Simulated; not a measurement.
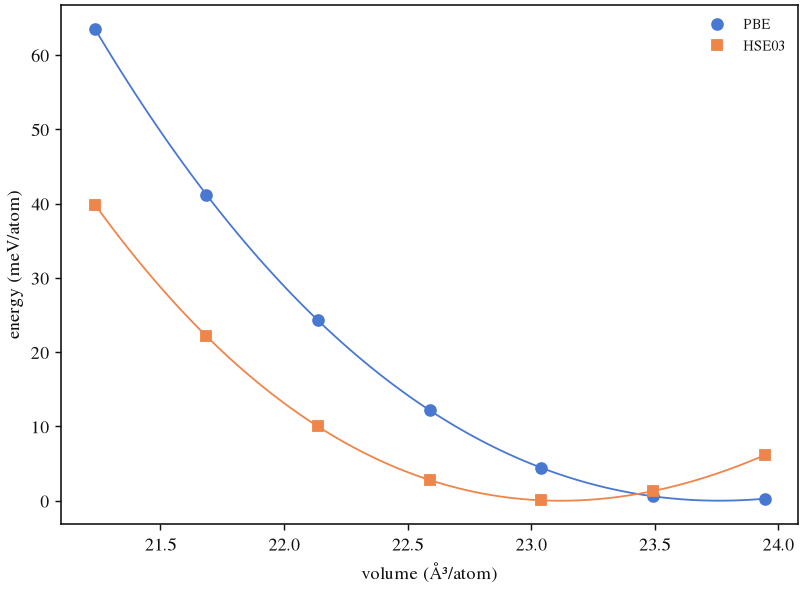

Figure. Energy against volume, with one curve for each functional, for GaAs (space group F-43m).

Settings that differ: PBE: density cutoff 3700 eV, wave cutoff 925 eV, k mesh 8×8×8, occupations fixed, potentials SPMS NC; HSE03: density cutoff 1680 eV, wave cutoff 420 eV, k mesh 4×4×4, occupations Fermi–Dirac, potentials built-in PAW, smearing width 0.05 eV.

The fitted equilibrium volumes, smallest first, are HSE03 23.118, PBE 23.762 Å³/atom. The fitted bulk moduli, smallest first, are PBE 61.3, HSE03 71.0 GPa.

Calculation: plane-wave DFT, no spin polarisation; energies at scaled volumes of the given cell, shape and fractions fixed, counted from the fit's minimum, third-order Birch-Murnaghan fit. All runs: no spin polarisation.

Caveats: coarse k mesh (HSE03).

Time and hardware: 9 timed runs behind this (inputs of 2 atoms) took 8.5 to 63 s of wall time each (median 9 s), on 2 threads of Arm Neoverse V2. The hosts were shared, so the times are rough. The program was a development build.
